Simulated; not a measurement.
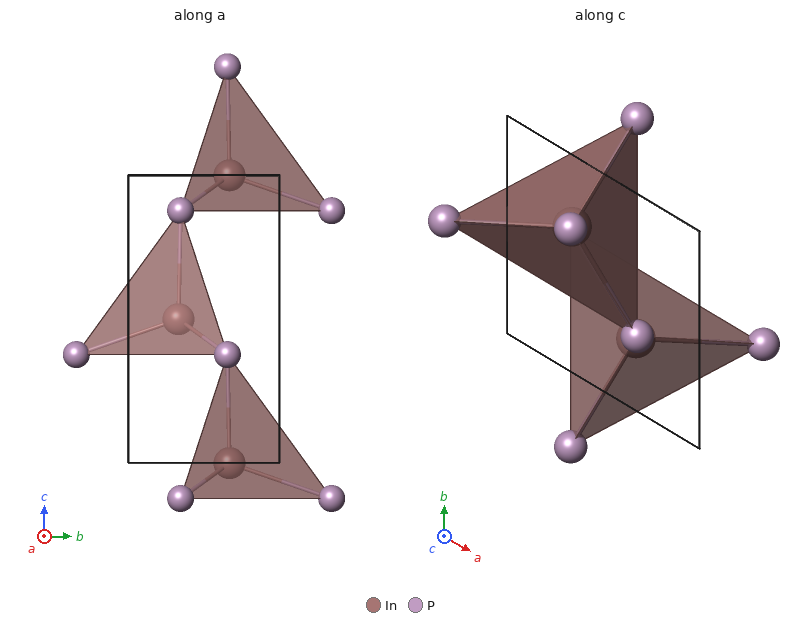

Structure drawing (polyhedral), viewed along the a axis and along the c axis. Lines trace the edges of the unit cell. Some neighbours outside the box are added.

InP, a = 4.33 Å, b = 4.20 Å, c = 6.87 Å, α = 90.00°, β = 90.00°, γ = 120.93°.

Calculation details: DFT PBE, scalar-relativistic, plane waves, PAW; plane waves up to 420 eV, the zone sampled with 12×12×6 points, Gaussian smearing of 0.02 eV, no spin polarisation.

Question: Metal or not?

Answer: A semiconductor at this level, with a gap of 0.36 eV on the k-mesh (the true edges may lie between mesh points, so the gap can be somewhat smaller).

Starting structure: a structure listed in the Materials Project. It was relaxed with the program, DFT PBE, scalar-relativistic, plane waves, PAW under a constraint or pressure on the cell, so some stress remains.

Time and hardware: the PBE cell relaxation behind this (4 atoms in its input) took 4.2 min on one thread of AMD EPYC 7R43 (Zen 3), with a peak memory of 0.88 GiB. The host was shared, and the program was a development build.
